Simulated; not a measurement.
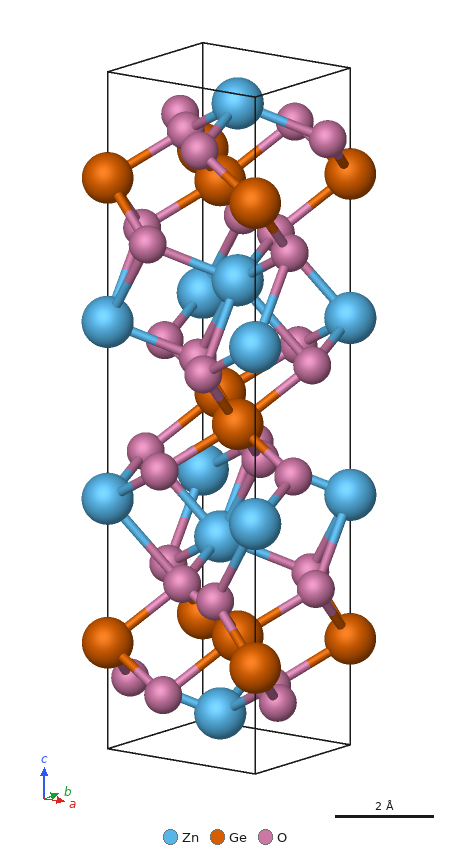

A ball-and-stick rendering, viewed slightly off an axis. The frame is the conventional unit cell; atoms at its boundary are shown with their periodic copies. Cell: a = 5.04 Å, b = 5.04 Å, c = 14.07 Å, α = 90.00°, β = 90.00°, γ = 120.00°.

Starting structure: a structure listed in the Materials Project. Earlier steps of the study may have refined or changed the cell and positions. It was run through an electronic-structure code as a DFT input.

> Summary of the structure:

The structure is one of ZnGeO3. The space group is R-3 (No. 148); the lattice is rhombohedral (trigonal R). Cell content 6 Zn, 6 Ge, 18 O; Z = 6. Zn bonds to six O at about 2.0 to 2.4 Å. Each Ge has six O in a distorted octahedral arrangement at about 1.9 to 2.0 Å. O is coordinated by two Zn and two Ge (about 2.0 to 2.4 Å to Zn, 1.9 to 2.0 Å to Ge). The bonds build a three-dimensional framework.

Method used: DFT PBE, scalar-relativistic, plane waves, PAW. It ran with a 420 eV plane-wave basis, k-points about 0.25 Å⁻¹ apart, Gaussian smearing of 0.02 eV, no spin polarisation.

> What is the band gap, if any?

A semiconductor at this level, with a gap of 2.15 eV, indirect.

> List the Bader charges.

Zn +1.32 e; Ge +2.37 e; O -1.23 e.

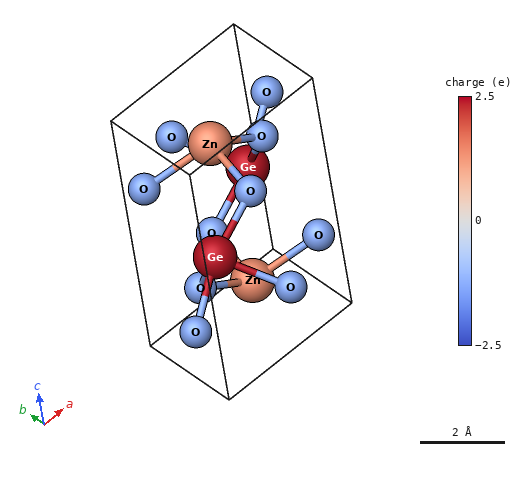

The atoms coloured by those charges. The run's cell of 10 atoms is drawn in a reduced setting, so axes and origin can differ from the first picture.

> Is this the optimised geometry for these settings?

Yes. The largest force is 0.01 eV/Å. The pressure is 0.0 GPa, close to zero.

The PBE single point behind this (10 atoms in its input) took 3 min of wall time on one thread of Arm Neoverse V2, with a peak memory of 0.73 GiB. The command was `dft run input.yaml --threads 1 --pin off --max-ram 2560MiB --backend cpu --events-out ev --progress --plain --runs-dir out`. The host was shared with other jobs. The program was a development build.
